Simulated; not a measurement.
System: InSe, space group C2/m (No. 12), 4 atoms in the primitive cell.

```xyz
4
Lattice="5.8264 -2.0546 0.0000 5.8264 2.0546 0.0000 -1.7232 0.0000 4.7713" Properties=species:S:1:pos:R:3 pbc="T T T"
In   10.2693    0.0000    0.2235
In   -0.3398    0.0000    4.5479
Se    6.5489    0.0000    3.1918
Se    3.3807    0.0000    1.5795
```

LDA, built-in PAW, no spin polarisation, no spin-orbit coupling, 7×7×6 k mesh, 420 eV cutoff, Fermi-Dirac smearing of 0.05 eV.

Predict the main features of the band structure and density of states. The path is X–Γ–Y|L–Γ–Z|N–Γ–M|R–Γ.

A semiconductor. The gap along this path is 0.99 eV and indirect, from the valence-band top between Γ and Z to the conduction-band bottom at Y; the smallest direct gap is 1.23 eV, between Γ and Z. The top valence band spans 1.3 eV and the lowest conduction band 1.8 eV. The direct gaps are 2.72 eV at X and 3.72 eV at Γ. Within the window shown, the tallest peak of the filled states lies 1.2 eV under the valence-band top, at about 4.3 states per eV and cell.

Spin-orbit coupling is left out, which matters for In and Se. The PAW data sets were made with another functional. LDA, GGA and most meta-GGA functionals understate gaps. The cell comes from a database of computed structures, and whether it is the stable form of this composition wasn't checked. In reduced coordinates of the cell that was run, X is (0, 0.5, 0), Y is (0, 0, −0.5), L is (0, 0.5, −0.5), Z is (−0.5, −0.5, 0.5), N is (−0.5, 0, 0.5), M is (−0.5, −0.5, 0) and R is (−0.5, 0, 0).

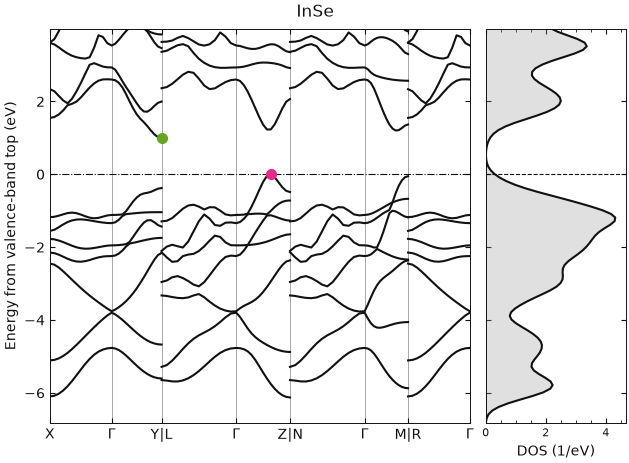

Band structure and density of states. Energies are counted from the top of the valence band. The DOS curve is built from the levels of the k mesh with Gaussians 0.55 eV wide, which also blur the band edges; ripples of that width can come from the mesh.

Cost: a run of the LDA band structure behind this (4 atoms in its input) took 26 s on one thread of Intel Xeon at 2.3 GHz. Command: `dft run input.yaml --threads 1 --pin off --max-ram 3584MiB --backend cpu --events-out ev --progress --plain --runs-dir out`. The host was shared, so the time is rough. The program was a development build.
